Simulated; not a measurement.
**Run report: MoSe2, geometry relaxation (part 1 of 2)**

MoSe2 (R3m, 3 atoms in the cell), computed with DFT PBE, scalar-relativistic, plane waves, PAW.

The structure derives from an entry of the Crystallography Open Database. The run did not end well. It belongs to a series of runs on one base structure; here: relaxed again under DFT PBE, scalar-relativistic, plane waves, PAW.

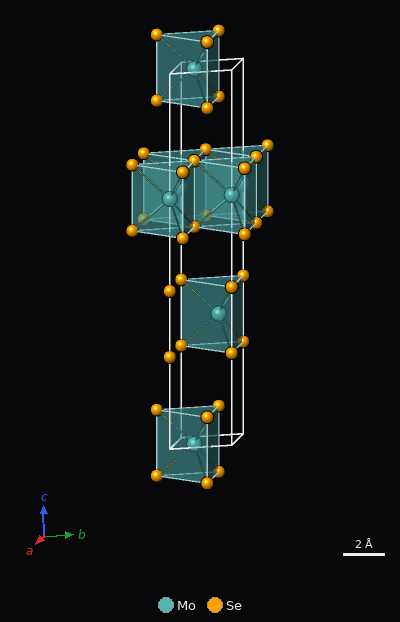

**Figure 1.** The starting structure (polyhedral view of the cell 3 times as large as that of the calculation, set on its symmetry axes, seen slightly off an axis; polyhedra are completed across the faces of the cell).

Input:
```yaml
crystal:
  lattice:
    - [1.6413429095, 0.9476297706, 6.33028588]
    - [-1.6413429095, 0.9476297706, 6.33028588]
    - [0.0, -1.8952595413, 6.33028588]
  atoms:
    - { symbol: Mo, position: [0.333150645, 0.333150645, 0.333150645] }
    - { symbol: Se, position: [0.7545203474, 0.7545203474, 0.7545203474] }
    - { symbol: Se, position: [0.578562341, 0.578562341, 0.578562341] }
basis:
  ecutwfc: 420
kpoints:
  mp_grid: { grid: [12, 12, 12] }
hamiltonian:
  xc: pbe
scf:
  occupations: { method: gaussian, width: 0.02 }
output:
  forces: true
  stress: true
  eigenvalues: true
relax:
  adjacent_minimum: "off"
  f_tol: 0.005
  max_steps: 50
  cell: { stress_tol: 0.05 }
```

Run as:
```bash
dft run input.yaml --threads 1 --pin off --max-ram 2560MiB --backend cpu --events-out ev --progress --plain --runs-dir out
```

The program's output:
```
basis.fft_grid_basis auto: the FFT boxes are laid along the combinations [[1, 0, -1], [0, 1, -1], [0, 0, 1]] of the cell's own vectors, 3.283, 3.283 and 6.608 Å long. The dense box has 24×24×45 points. Along the cell's own vectors, as sized, it would have 45×45×45, 3.52 times as many. Of the 6 symmetry operations that the crystal satisfies within crystal.symmetry.tolerance (time reversal apart; of a slab, those that keep its plane) the dense box along the cell's own vectors carries 6, and the one as laid loses 4 of those. basis.fft_grid_basis: typed keeps the cell's own vectors: state it where this run's energies or levels are differenced outside the engine with another run's, or held beside a run that keeps those vectors.
Engine: dft, aarch64-unknown-linux-gnu
Pseudopotentials: kind: paw
Pseudopotential: Mo, paw, valence charge 14, recommended cutoff 420 eV (normal), Mo.paw
Pseudopotential: Se, paw, valence charge 16, recommended cutoff 420 eV (normal), Se.paw
Functional definition: PBE
  parameter kappa = 0.804
  parameter beta = 0.06672455060314922
  exchange = pbe_x(kappa = kappa, mu = beta*pi^2/3)
  correlation = pbe_c(beta = beta)
Crystal: 3 atoms, lattice volume = 59.076 Å³
Basis set: ecut = 420 eV, 1179 PW (Γ), FFT grids on a1−a3, a2−a3, a3, exchange–correlation on 48×48×90 points (8 copies of the dense FFT grid, shifted against one another)
Bands: 28, of which v1, the nominal top of the filled ones, is band 23 counted from 1 (22 counted from 0)
Symmetry: 6 space group operations
Space group: R3m (ITA 160), of the structure as read, at distance tolerance 3.9e-5 Å
k-points: 189 of 1728 (time reversal used)
Non-local potential: Mo, projectors of the file, l = 0: 3, l = 1: 2, l = 2: 2, l = 3: 1
Non-local potential: Se, projectors of the file, l = 0: 2, l = 1: 2, l = 2: 3, l = 3: 1
PAW form: soft (Blöchl's): semilocal exchange-correlation on the pseudo side does not see the compensation charge
PAW one-centre angular grid: Mo, 590 points (default); XC on 64 Gauss nodes
PAW one-centre angular grid: Se, 590 points (default); XC on 64 Gauss nodes
Initial density: superposition of atomic densities (neutral atoms: chi_scale 0, normalization atom), corrected by the library's trained network
Initial wavefunctions: pseudopotential atomic-orbital guess
Functional: x = pbe(κ = 0.804, μ = 0.2195149727645171), c = pbe(β = 0.06672455060314922)
SCF iter   1: F=—  HF=-15896.137514 eV  |F-HF|=—  |Δ(HF+E_count)|=         —  Δρ=5.10e-3  dr2=9.23e-3  ethr=1.77e-3  ⟨swp⟩=6.1  Hψ=21132  notcnv=0
preconditioner: auto → Resta (q_TF=auto, 2.617 Å⁻¹)  ε∞=6.6  [insulator: Δε(μ)=0.799 eV  Ē_g=8.643 eV  σ=0.020 eV  W_gap=1.00  n_scr=22 (ndim 8)  ℏωp=20.5 eV  f_vac=0.027  D(μ)=0.00/eV (n_scr^D=0)  ε∞_Penn≈6.6]
SCF iter   2: F=—  HF=-15896.141769 eV  |F-HF|=—  |Δ(HF+E_count)|=   4.26e-3  Δρ=2.94e-3  dr2=1.89e-3  ethr=2.01e-5  ⟨swp⟩=2.0  Hψ=9120  notcnv=0  defer=189
SCF iter   3: F=—  HF=-15896.143036 eV  |F-HF|=—  |Δ(HF+E_count)|=   1.27e-3  Δρ=1.59e-3  dr2=5.97e-4  ethr=4.12e-6  ⟨swp⟩=2.3  Hψ=7267  notcnv=0  defer=189
SCF iter   4: F=—  HF=-15896.143652 eV  |F-HF|=—  |Δ(HF+E_count)|=   6.17e-4  Δρ=1.11e-4  dr2=4.84e-6  ethr=1.30e-6  ⟨swp⟩=2.0  Hψ=6927  notcnv=0  defer=189
SCF iter   5: F=—  HF=-15896.143653 eV  |F-HF|=—  |Δ(HF+E_count)|=   8.59e-7  Δρ=4.84e-5  dr2=1.28e-6  ethr=1.05e-8  ⟨swp⟩=2.0  Hψ=9266  notcnv=0  defer=189
SCF iter   6: F=—  HF=-15896.143655 eV  |F-HF|=—  |Δ(HF+E_count)|=   1.45e-6  Δρ=1.69e-5  dr2=2.28e-7  ethr=2.78e-9  ⟨swp⟩=2.0  Hψ=9261  notcnv=0  defer=189
SCF iter   7: F=-15896.143655 eV  HF=-15896.143655 eV  |F-HF|=2.43e-8  |Δ(HF+E_count)|=   3.43e-7  Δρ=5.29e-6  dr2=2.30e-8  ethr=2.17e-10  ⟨swp⟩=8.2  Hψ=21312  notcnv=0
SCF 1 converged in 7 iterations: F = -15896.143655 eV  dr2 = 2.30e-8
  greatest PAW one-centre occupation: 1.000 electrons in one spin orbital (limit 2), on the Se atom at site 1 (counted from 0), in its partial waves of l = 2
relax step   1: F+E_penalty+E_count = -15896.14365512 eV  Δ(F+E_penalty+E_count) = +0.000e0 eV  max|allowed force component| = 2.088e-3 eV/Å  Δτ_max = 0.0000 Å  P = +3.974 GPa  Ω = 59.076 Å³  (7 SCF iters, dr2 threshold 1.00e-7 eV, accepted)
Crystal: 3 atoms, lattice volume = 66.331 Å³
Basis set: ecut = 420 eV, 1307 PW (Γ), FFT grids on a1−a3, a2−a3, a3, exchange–correlation on 48×48×90 points (8 copies of the dense FFT grid, shifted against one another)
Initial density: handed on by an earlier stage of this run
Initial wavefunctions: those handed on with the density
iter 1 solved again at ethr=4.29e-4 eV; its pass at ethr=3.10e-3 eV (dr2=1.97e-1 eV) is discarded
SCF iter   1: F=—  HF=-15896.206810 eV  |F-HF|=—  |Δ(HF+E_count)|=         —  Δρ=1.13e-2  dr2=1.97e-1  ethr=4.29e-4  ⟨swp⟩=1.0  Hψ=31583  notcnv=0
preconditioner: auto → Resta (q_TF=auto, 2.567 Å⁻¹)  ε∞=6.4  [insulator: Δε(μ)=0.737 eV  Ē_g=8.360 eV  σ=0.020 eV  W_gap=1.00  n_scr=22 (ndim 8)  ℏωp=19.3 eV  f_vac=0.120  D(μ)=0.00/eV (n_scr^D=0)  ε∞_Penn≈6.4]
SCF iter   2: F=—  HF=-15896.173392 eV  |F-HF|=—  |Δ(HF+E_count)|=   3.34e-2  Δρ=6.57e-3  dr2=4.14e-2  ethr=4.28e-4  ⟨swp⟩=2.7  Hψ=7092  notcnv=0
SCF iter   3: F=—  HF=-15896.168210 eV  |F-HF|=—  |Δ(HF+E_count)|=   5.18e-3  Δρ=3.65e-3  dr2=2.61e-2  ethr=9.00e-5  ⟨swp⟩=3.7  Hψ=10536  notcnv=0
SCF iter   4: F=—  HF=-15896.165815 eV  |F-HF|=—  |Δ(HF+E_count)|=   2.39e-3  Δρ=1.25e-3  dr2=1.39e-3  ethr=5.68e-5  ⟨swp⟩=2.8  Hψ=7184  notcnv=0  defer=2
SCF iter   5: F=—  HF=-15896.166475 eV  |F-HF|=—  |Δ(HF+E_count)|=   6.59e-4  Δρ=2.88e-4  dr2=1.26e-4  ethr=3.03e-6  ⟨swp⟩=2.0  Hψ=10684  notcnv=0  defer=51
SCF iter   6: F=—  HF=-15896.166444 eV  |F-HF|=—  |Δ(HF+E_count)|=   3.05e-5  Δρ=1.99e-4  dr2=4.03e-5  ethr=2.74e-7  ⟨swp⟩=2.0  Hψ=9401  notcnv=0  defer=51
SCF iter   7: F=—  HF=-15896.166503 eV  |F-HF|=—  |Δ(HF+E_count)|=   5.88e-5  Δρ=7.88e-5  dr2=5.22e-6  ethr=8.77e-8  ⟨swp⟩=3.0  Hψ=10736  notcnv=0  defer=51
SCF iter   8: F=-15896.166507 eV  HF=-15896.166507 eV  |F-HF|=3.59e-7  |Δ(HF+E_count)|=   3.57e-6  Δρ=1.27e-5  dr2=1.66e-7  ethr=6.52e-10  ⟨swp⟩=5.5  Hψ=28174  notcnv=0
SCF 2 converged in 8 iterations: F = -15896.166507 eV  dr2 = 1.66e-7
relax step   2: F+E_penalty+E_count = -15896.16650690 eV  Δ(F+E_penalty+E_count) = -2.285e-2 eV  max|allowed force component| = 4.129e-1 eV/Å  Δτ_max = 0.1296 Å  P = -0.525 GPa  Ω = 66.331 Å³  energy of the carried Pulay correction = -9.628e-4 eV  (8 SCF iters, dr2 threshold 3.00e-7 eV, accepted)
Crystal: 3 atoms, lattice volume = 64.985 Å³
Basis set: ecut = 420 eV, 1277 PW (Γ), FFT grids on a1−a3, a2−a3, a3, exchange–correlation on 48×48×90 points (8 copies of the dense FFT grid, shifted against one another)
iter 1 solved again at ethr=5.96e-5 eV; its pass at ethr=3.10e-3 eV (dr2=2.74e-2 eV) is discarded
SCF iter   1: F=—  HF=-15896.219272 eV  |F-HF|=—  |Δ(HF+E_count)|=         —  Δρ=3.09e-3  dr2=2.83e-2  ethr=5.96e-5  ⟨swp⟩=2.4  Hψ=31314  notcnv=0
preconditioner: auto → Resta (q_TF=auto, 2.576 Å⁻¹)  ε∞=6.4  [insulator: Δε(μ)=1.022 eV  Ē_g=8.415 eV  σ=0.020 eV  W_gap=1.00  n_scr=22 (ndim 8)  ℏωp=19.5 eV  f_vac=0.102  D(μ)=0.00/eV (n_scr^D=0)  ε∞_Penn≈6.4]
SCF iter   2: F=—  HF=-15896.215584 eV  |F-HF|=—  |Δ(HF+E_count)|=   3.69e-3  Δρ=2.05e-3  dr2=4.12e-3  ethr=5.96e-5  ⟨swp⟩=2.4  Hψ=6975  notcnv=0
SCF iter   3: F=—  HF=-15896.214817 eV  |F-HF|=—  |Δ(HF+E_count)|=   7.66e-4  Δρ=8.26e-4  dr2=1.69e-3  ethr=8.95e-6  ⟨swp⟩=2.0  Hψ=7679  notcnv=0
SCF iter   4: F=—  HF=-15896.214539 eV  |F-HF|=—  |Δ(HF+E_count)|=   2.78e-4  Δρ=2.95e-4  dr2=6.96e-5  ethr=3.67e-6  ⟨swp⟩=2.0  Hψ=7531  notcnv=0
SCF iter   5: F=—  HF=-15896.214537 eV  |F-HF|=—  |Δ(HF+E_count)|=   2.16e-6  Δρ=6.80e-5  dr2=4.67e-6  ethr=1.51e-7  ⟨swp⟩=2.3  Hψ=8901  notcnv=0
SCF iter   6: F=—  HF=-15896.214537 eV  |F-HF|=—  |Δ(HF+E_count)|=   4.88e-7  Δρ=3.68e-5  dr2=1.22e-6  ethr=1.02e-8  ⟨swp⟩=2.0  Hψ=9453  notcnv=0
SCF iter   7: F=—  HF=-15896.214538 eV  |F-HF|=—  |Δ(HF+E_count)|=   1.30e-6  Δρ=1.49e-5  dr2=3.06e-7  ethr=2.65e-9  ⟨swp⟩=2.6  Hψ=9181  notcnv=0
SCF iter   8: F=-15896.214538 eV  HF=-15896.214538 eV  |F-HF|=1.51e-8  |Δ(HF+E_count)|=   9.62e-8  Δρ=3.56e-6  dr2=1.23e-8  ethr=6.52e-10  ⟨swp⟩=4.9  Hψ=21620  notcnv=0
SCF 3 converged in 8 iterations: F = -15896.214538 eV  dr2 = 1.23e-8
relax step   3: F+E_penalty+E_count = -15896.21453826 eV  Δ(F+E_penalty+E_count) = -4.803e-2 eV  max|allowed force component| = 4.215e-2 eV/Å  Δτ_max = 0.0163 Å  P = +0.114 GPa  Ω = 64.985 Å³  energy of the carried Pulay correction = -8.039e-4 eV  (8 SCF iters, dr2 threshold 3.00e-7 eV, accepted)
Crystal: 3 atoms, lattice volume = 65.732 Å³
Basis set: ecut = 420 eV, 1289 PW (Γ), FFT grids on a1−a3, a2−a3, a3, exchange–correlation on 48×48×90 points (8 copies of the dense FFT grid, shifted against one another)
iter 1 solved again at ethr=8.20e-6 eV; its pass at ethr=3.10e-3 eV (dr2=3.77e-3 eV) is discarded
SCF iter   1: F=—  HF=-15896.222354 eV  |F-HF|=—  |Δ(HF+E_count)|=         —  Δρ=2.47e-3  dr2=3.67e-3  ethr=8.20e-6  ⟨swp⟩=2.0  Hψ=31908  notcnv=0
preconditioner: auto → Resta (q_TF=auto, 2.571 Å⁻¹)  ε∞=6.3  [insulator: Δε(μ)=1.149 eV  Ē_g=8.432 eV  σ=0.020 eV  W_gap=1.00  n_scr=22 (ndim 8)  ℏωp=19.4 eV  f_vac=0.128  D(μ)=0.00/eV (n_scr^D=0)  ε∞_Penn≈6.3]
SCF iter   2: F=—  HF=-15896.221774 eV  |F-HF|=—  |Δ(HF+E_count)|=   5.80e-4  Δρ=1.31e-3  dr2=9.43e-4  ethr=7.98e-6  ⟨swp⟩=2.0  Hψ=6472  notcnv=0
SCF iter   3: F=—  HF=-15896.221686 eV  |F-HF|=—  |Δ(HF+E_count)|=   8.71e-5  Δρ=6.36e-4  dr2=2.77e-4  ethr=2.05e-6  ⟨swp⟩=2.8  Hψ=9296  notcnv=0
SCF iter   4: F=—  HF=-15896.221703 eV  |F-HF|=—  |Δ(HF+E_count)|=   1.64e-5  Δρ=1.51e-4  dr2=1.65e-5  ethr=6.02e-7  ⟨swp⟩=2.2  Hψ=7578  notcnv=0
SCF iter   5: F=—  HF=-15896.221714 eV  |F-HF|=—  |Δ(HF+E_count)|=   1.12e-5  Δρ=3.71e-5  dr2=2.42e-6  ethr=3.59e-8  ⟨swp⟩=2.0  Hψ=9422  notcnv=0
SCF iter   6: F=—  HF=-15896.221714 eV  |F-HF|=—  |Δ(HF+E_count)|=   2.68e-7  Δρ=2.22e-5  dr2=1.12e-6  ethr=5.26e-9  ⟨swp⟩=2.0  Hψ=9447  notcnv=0
SCF iter   7: F=-15896.221715 eV  HF=-15896.221715 eV  |F-HF|=4.11e-8  |Δ(HF+E_count)|=   8.87e-7  Δρ=5.32e-6  dr2=2.72e-8  ethr=6.52e-10  ⟨swp⟩=3.6  Hψ=22402  notcnv=0
SCF 4 converged in 7 iterations: F = -15896.221715 eV  dr2 = 2.72e-8
relax step   4: F+E_penalty+E_count = -15896.22171514 eV  Δ(F+E_penalty+E_count) = -7.177e-3 eV  max|allowed force component| = 5.188e-3 eV/Å  Δτ_max = 0.0249 Å  P = +0.411 GPa  Ω = 65.732 Å³  energy of the carried Pulay correction = -9.071e-4 eV  (7 SCF iters, dr2 threshold 3.00e-7 eV, accepted)
Crystal: 3 atoms, lattice volume = 67.230 Å³
Basis set: ecut = 420 eV, 1349 PW (Γ), FFT grids on a1−a3, a2−a3, a3, exchange–correlation on 48×48×90 points (8 copies of the dense FFT grid, shifted against one another)
iter 1 solved again at ethr=1.32e-5 eV; its pass at ethr=3.10e-3 eV (dr2=6.08e-3 eV) is discarded
SCF iter   1: F=—  HF=-15896.227048 eV  |F-HF|=—  |Δ(HF+E_count)|=         —  Δρ=3.18e-3  dr2=5.86e-3  ethr=1.32e-5  ⟨swp⟩=2.0  Hψ=33168  notcnv=0
preconditioner: auto → Resta (q_TF=auto, 2.561 Å⁻¹)  ε∞=6.2  [insulator: Δε(μ)=1.248 eV  Ē_g=8.423 eV  σ=0.020 eV  W_gap=1.00  n_scr=22 (ndim 8)  ℏωp=19.2 eV  f_vac=0.152  D(μ)=0.00/eV (n_scr^D=0)  ε∞_Penn≈6.2]
SCF iter   2: F=—  HF=-15896.225819 eV  |F-HF|=—  |Δ(HF+E_count)|=   1.23e-3  Δρ=1.70e-3  dr2=1.94e-3  ethr=1.27e-5  ⟨swp⟩=2.2  Hψ=6953  notcnv=0
SCF iter   3: F=—  HF=-15896.225699 eV  |F-HF|=—  |Δ(HF+E_count)|=   1.20e-4  Δρ=7.12e-4  dr2=8.25e-4  ethr=4.21e-6  ⟨swp⟩=2.6  Hψ=9794  notcnv=0
SCF iter   4: F=—  HF=-15896.225627 eV  |F-HF|=—  |Δ(HF+E_count)|=   7.16e-5  Δρ=2.97e-4  dr2=7.57e-5  ethr=1.79e-6  ⟨swp⟩=2.0  Hψ=5588  notcnv=0
SCF iter   5: F=—  HF=-15896.225637 eV  |F-HF|=—  |Δ(HF+E_count)|=   9.56e-6  Δρ=1.18e-4  dr2=1.91e-5  ethr=1.65e-7  ⟨swp⟩=2.0  Hψ=9004  notcnv=0
SCF iter   6: F=—  HF=-15896.225635 eV  |F-HF|=—  |Δ(HF+E_count)|=   1.71e-6  Δρ=5.25e-5  dr2=4.90e-6  ethr=4.15e-8  ⟨swp⟩=2.0  Hψ=9381  notcnv=0
SCF iter   7: F=—  HF=-15896.225637 eV  |F-HF|=—  |Δ(HF+E_count)|=   1.89e-6  Δρ=3.58e-5  dr2=9.17e-7  ethr=1.07e-8  ⟨swp⟩=3.0  Hψ=10467  notcnv=0
SCF iter   8: F=-15896.225637 eV  HF=-15896.225637 eV  |F-HF|=2.59e-8  |Δ(HF+E_count)|=   4.73e-9  Δρ=6.61e-6  dr2=3.47e-8  ethr=6.52e-10  ⟨swp⟩=6.0  Hψ=26416  notcnv=0
SCF 5 converged in 8 iterations: F = -15896.225637 eV  dr2 = 3.47e-8
relax step   5: F+E_penalty+E_count = -15896.22563687 eV  Δ(F+E_penalty+E_count) = -3.922e-3 eV  max|allowed force component| = 1.227e-2 eV/Å  Δτ_max = 0.0356 Å  P = +0.358 GPa  Ω = 67.230 Å³  energy of the carried Pulay correction = -1.102e-3 eV  (8 SCF iters, dr2 threshold 3.00e-7 eV, accepted)
Crystal: 3 atoms, lattice volume = 68.455 Å³
Basis set: ecut = 420 eV, 1367 PW (Γ), FFT grids on a1−a3, a2−a3, a3, exchange–correlation on 48×48×90 points (8 copies of the dense FFT grid, shifted against one another)
iter 1 solved again at ethr=8.53e-6 eV; its pass at ethr=3.10e-3 eV (dr2=3.93e-3 eV) is discarded
SCF iter   1: F=—  HF=-15896.227547 eV  |F-HF|=—  |Δ(HF+E_count)|=         —  Δρ=2.15e-3  dr2=3.41e-3  ethr=8.53e-6  ⟨swp⟩=2.0  Hψ=31360  notcnv=0
preconditioner: auto → Resta (q_TF=auto, 2.553 Å⁻¹)  ε∞=6.1  [insulator: Δε(μ)=1.298 eV  Ē_g=8.407 eV  σ=0.020 eV  W_gap=1.00  n_scr=22 (ndim 8)  ℏωp=19.0 eV  f_vac=0.164  D(μ)=0.00/eV (n_scr^D=0)  ε∞_Penn≈6.1]
SCF iter   2: F=—  HF=-15896.226849 eV  |F-HF|=—  |Δ(HF+E_count)|=   6.98e-4  Δρ=1.19e-3  dr2=1.06e-3  ethr=7.41e-6  ⟨swp⟩=2.0  Hψ=6755  notcnv=0
SCF iter   3: F=—  HF=-15896.226731 eV  |F-HF|=—  |Δ(HF+E_count)|=   1.18e-4  Δρ=3.24e-4  dr2=1.01e-4  ethr=2.30e-6  ⟨swp⟩=2.0  Hψ=9629  notcnv=0
SCF iter   4: F=—  HF=-15896.226684 eV  |F-HF|=—  |Δ(HF+E_count)|=   4.70e-5  Δρ=2.70e-4  dr2=1.09e-4  ethr=2.20e-7  ⟨swp⟩=2.0  Hψ=7530  notcnv=0
SCF iter   5: F=—  HF=-15896.226683 eV  |F-HF|=—  |Δ(HF+E_count)|=   9.29e-7  Δρ=9.03e-5  dr2=1.45e-5  ethr=2.20e-7  ⟨swp⟩=2.0  Hψ=6340  notcnv=0
SCF iter   6: F=—  HF=-15896.226681 eV  |F-HF|=—  |Δ(HF+E_count)|=   2.22e-6  Δρ=2.86e-5  dr2=1.65e-6  ethr=3.15e-8  ⟨swp⟩=2.0  Hψ=9443  notcnv=0
SCF iter   7: F=—  HF=-15896.226681 eV  |F-HF|=—  |Δ(HF+E_count)|=   7.10e-7  Δρ=2.42e-5  dr2=4.58e-7  ethr=3.59e-9  ⟨swp⟩=2.1  Hψ=9460  notcnv=0
SCF iter   8: F=-15896.226681 eV  HF=-15896.226681 eV  |F-HF|=1.88e-8  |Δ(HF+E_count)|=   5.72e-8  Δρ=5.11e-6  dr2=2.29e-8  ethr=6.52e-10  ⟨swp⟩=6.0  Hψ=24655  notcnv=0
SCF 6 converged in 8 iterations: F = -15896.226681 eV  dr2 = 2.29e-8
relax step   6: F+E_penalty+E_count = -15896.22668142 eV  Δ(F+E_penalty+E_count) = -1.045e-3 eV  max|allowed force component| = 7.197e-3 eV/Å  Δτ_max = 0.0242 Å  P = +0.088 GPa  Ω = 68.455 Å³  energy of the carried Pulay correction = -1.257e-3 eV  (8 SCF iters, dr2 threshold 3.00e-7 eV, accepted)
Crystal: 3 atoms, lattice volume = 68.694 Å³
Basis set: ecut = 420 eV, 1369 PW (Γ), FFT grids on a1−a3, a2−a3, a3, exchange–correlation on 48×48×90 points (8 copies of the dense FFT grid, shifted against one another)
iter 1 solved again at ethr=2.77e-7 eV; its pass at ethr=3.10e-3 eV (dr2=1.27e-4 eV) is discarded
```

The PBE cell relaxation behind this (3 atoms in its input) was stopped at its time limit after 5.5 min of wall time on one thread of Arm Neoverse V1, with a peak memory of 0.57 GiB. The host was shared, so the time is rough. The program was a development build.
